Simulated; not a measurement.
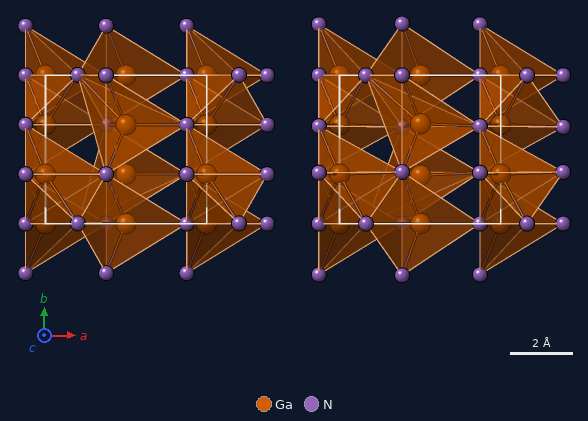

Two geometries of a defect cell of composition Ga$_{6}$N$_{7}$, drawn at one scale. One is the start of a relaxation, the other its converged end. Style: polyhedral. Shown: the cell of the calculation, along the c axis.

These are results of DFT PBE, scalar-relativistic, plane waves, PAW, not measurements. Settings: plane-wave cutoff 420 eV; k-point mesh 3 × 3 × 3; occupations gaussian; smearing width 0.02 eV; collinear spin; atoms relaxed in a fixed cell; force threshold 0.02 eV/Å; at most 60 steps.

Which of the two is the end point?

The right one is the relaxed one. Case: N interstitial, charge +0, atoms relaxed. The largest move is that of an N atom, 0.23 Å along [−2 0 1]. Largest moves by element: N 0.23 Å, Ga 0.05 Å. The cell doesn't change. Near-neighbour distances that change, for instance: Ga–N 2.331 → 2.541 Å, Ga–N 2.253 → 2.048 Å, Ga–N 2.476 → 2.541 Å, Ga–N 1.975 → 2.039 Å. Bond angles that change, for instance: N–Ga–N 59.4° → 67.4°, Ga–N–Ga 95.5° → 103.5°, N–Ga–N 59.7° → 67.4°. The energy falls by 0.639 eV per cell of the calculation in 5 geometry steps. The largest force component goes from 2 to 0.0029 eV/Å. Cost: 58 s on 4 threads of Oxide Virtual Turin-like Processor (Zen 5), on a shared host, peak memory 0.67 GiB.

Limits of the set-up: the periodic images lie only 5.2 Å apart, so the values are limited by the cell's size.
